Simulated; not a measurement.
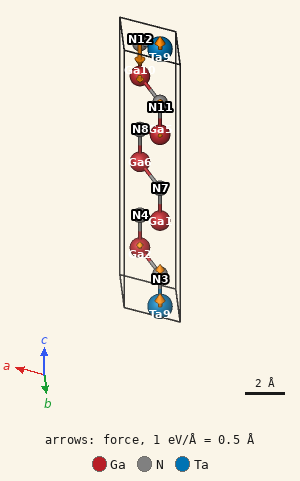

Starting geometry of a crystal of TaGa$_{5}$N$_{6}$ (set up in P3m1) with the computed forces as orange arrows. A ball-and-stick model of the cell of the calculation, seen from a free direction.

Case: superlattice of 5 and 1 planes along [0 0 1].

Theory: DFT PBE, scalar-relativistic, plane waves, PAW. Set-up: plane-wave cutoff 420 eV; k-point mesh 12 × 12 × 4; occupations gaussian; smearing width 0.1 eV; no spin polarisation; cell and atoms relaxed; force threshold 0.01 eV/Å; at most 45 steps.

> What follows when this structure is relaxed?

It isn't relaxed: the largest force vector, on N12, is 2.84 eV/Å. The final displacements follow the starting forces only in part (cosine between the two patterns 0.75). The largest move relative to the cell is that of N12, 0.19 Å along −c. By element the largest moves are N 0.19 Å, Ga 0.15 Å, Ta 0.10 Å. The volume changes by +1.0 %, with a = b 3.239 → 3.217 Å (−0.7 %), c 15.827 → 16.202 Å (+2.4 %). Some distances before and after: N3–Ta9 1.988 → 2.097 Å, Ta9–N12 1.980 → 2.087 Å, Ta9–Ta9 3.239 → 3.217 Å, Ga10–N11 1.980 → 1.964 Å. Among the angles between lasting bonds that change: N12–Ta9–N12 109.8° → 100.8°, Ta9–N12–Ta9 109.8° → 100.8°, Ta9–N12–Ga10 109.2° → 117.1°. The space group stays P3m1 (No. 156). Over 6 accepted moves (8 points after the start) the energy falls by 49.3 meV per atom. The largest force component goes from 2.8 to 0.0065 eV/Å. The pressure goes from 5.66 to −0.03 GPa. The SCF was repeated twice at an unchanged geometry on a basis and grid sized afresh for the cell, which shifted the energy by 0.5 meV per atom at most.

Cost: the PBE cell relaxation behind this (12 atoms in its input) needed 1.8 min of wall time on 2 threads of AMD EPYC 9R45 (Zen 5), with a peak memory of 0.86 GiB. Launch command: `dft run input.yaml --threads 2 --pin off --max-ram 5120MiB --backend cpu --events-out ev --progress --plain --runs-dir out`. The host was shared, and the program was a development build.
